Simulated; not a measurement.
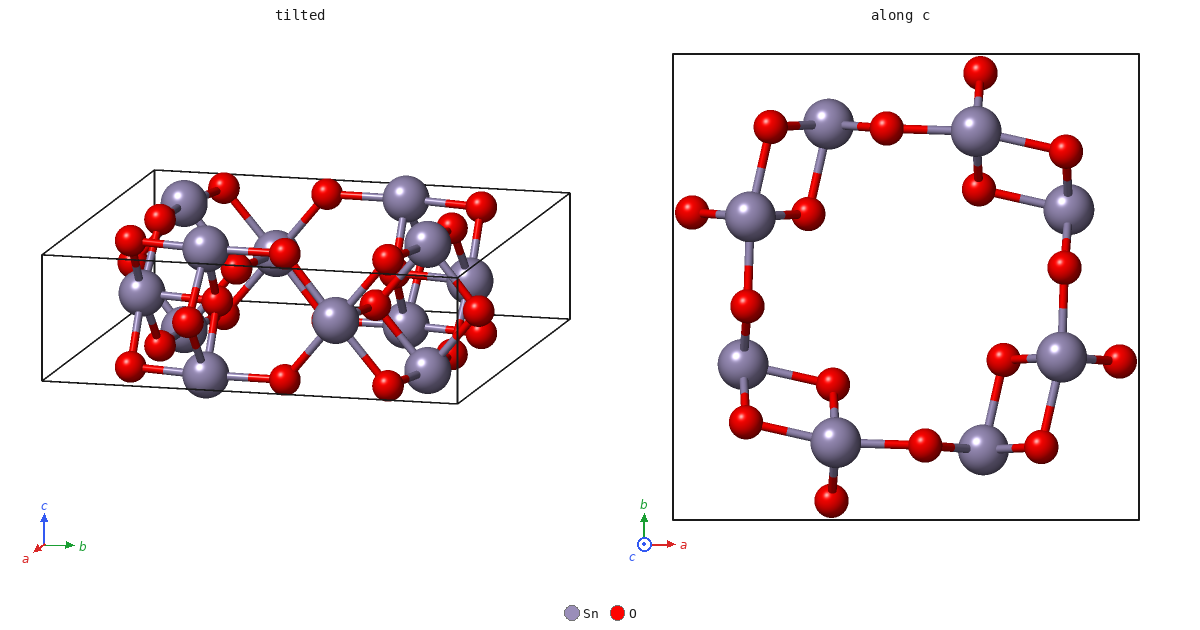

The figure gives a ball-and-stick picture of the atoms, viewed slightly off an axis and along the c axis. The edges of the conventional unit cell are marked.

SnO2, space group I4/m (No. 87), a = 10.655 Å, b = 10.655 Å, c = 3.190 Å, α = 90.00°, β = 90.00°, γ = 90.00°. Starting structure: a structure listed in the Materials Project. Earlier steps of the study, as a rule a relaxation of our own, may have changed the cell and positions, so they can lie some per cent off the listed ones. The program was used for an electronic-structure calculation on it.

This one geometry was computed with an electronic-structure code (DFT, plane waves, PAW) at five levels of theory: PBE with spin-orbit coupling, PBE0, HSE06, r2SCAN and PBE. It was relaxed beforehand with r2SCAN.

**Which level gives the highest pressure at this volume, and what does that say about its equilibrium volume?**

Highest: PBE with spin-orbit coupling (6.0 GPa) and PBE (6.1 GPa), which points to the largest equilibrium volume. Lowest, with the smallest volume: PBE0 (-1.4 GPa) and HSE06 (-1.4 GPa). Levels within 0.5 GPa of each other can't be told apart.

**How does the band gap change with the level of theory?**

PBE: a gap of 2.04 eV, indirect; PBE with spin-orbit coupling: a gap of 2.04 eV, indirect; r2SCAN: a gap of 2.62 eV, indirect; HSE06: a gap of 3.67 eV, indirect; PBE0: a gap of 4.39 eV, indirect.

**Collect the results in a table.**

| level | cutoff (eV) | k-mesh of the run's cell | gap (eV) | pressure (GPa) |
| --- | --- | --- | --- | --- |
| PBE with spin-orbit coupling | 420 | 8×8×8 | 2.04 | 6.0 |
| PBE0 | 420 | 6×6×6 | 4.39 | -1.4 |
| HSE06 | 420 | 6×6×6 | 3.67 | -1.4 |
| r2SCAN | 500 | 8×8×8 | 2.62 | 0.0 |
| PBE | 420 | 8×8×8 | 2.04 | 6.1 |

Gaps are taken on the k-mesh, the band path or extra points of each run.

Cost: 5 timed runs behind this (inputs of 12 atoms) took 24 s to 5.5 min of wall time each (median 29 s), on one NVIDIA H100 GPU, with 2 threads of AMD EPYC 7R13 (Zen 3). Of these: PBE band structure, 24 s; r2SCAN single point, 26 s; PBE0 single point, 4.8 min; HSE06 single point, 5.5 min. Each time covers all that its run computed. The hosts were shared with other jobs. The program was a development build.
